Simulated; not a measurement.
Given this structure:

```
CELL_PARAMETERS angstrom
4.21841 0.00595 -0.01222
0.00595 4.20108 0.00602
-0.01222 0.00602 4.38344
ATOMIC_POSITIONS crystal
Mg 0.00501 0.50456 0.49780
Mg 0.49752 0.99365 0.50755
Mg 0.50047 0.49580 0.99869
Mg 0.99700 0.00600 0.99596
O 0.50664 0.00983 0.99077
O 0.00463 0.49317 0.00649
O 0.00338 0.99462 0.49724
O 0.50549 0.50475 0.50061
```

Question: Describe what this structure looks like.

Answer: The stoichiometry is MgO. The atoms as placed leave only P1. It is a distorted form of a face-centred cubic structure, space group Fm-3m (No. 225) within 0.25 Å: rock salt (NaCl type). With Z = 4, the cell contains 4 Mg, 4 O. Each Mg atom is coordinated by six O in a distorted octahedral arrangement at 2.04 to 2.27 Å. The O atoms are each bonded to six Mg in a distorted octahedral arrangement at 2.04 to 2.27 Å. The bonds build a three-dimensional framework.

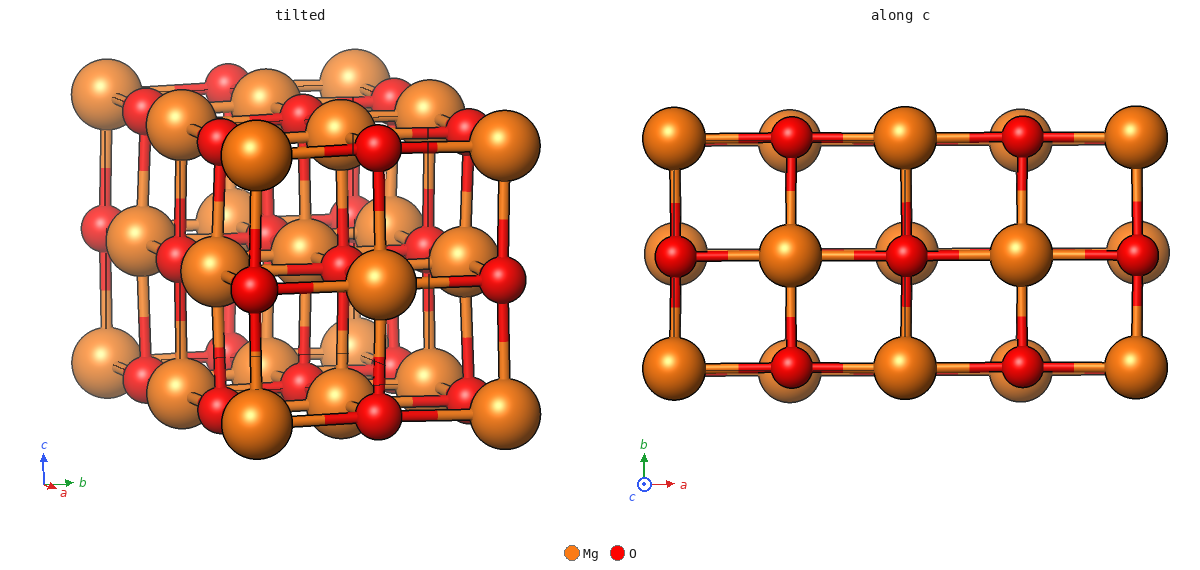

The crystal in a ball-and-stick representation, seen slightly off an axis and along the c axis. A block of 2×1×1 cells is shown, with one unit cell in solid outline.

The structure comes from a measured structure from the Crystallography Open Database. The cell was then strained or its atoms displaced on purpose. A calculation with the program used it as input.

Cost: the PBE single point behind this (8 atoms in its input) took 12 s of wall time on 2 threads of Arm Neoverse V2, with a peak memory of 0.47 GiB. Launch command: `dft run input.yaml --threads 2 --pin off --max-ram 5120MiB --backend cpu --events-out ev --progress --plain --runs-dir out`. The host was shared with other jobs. The program was a development build.
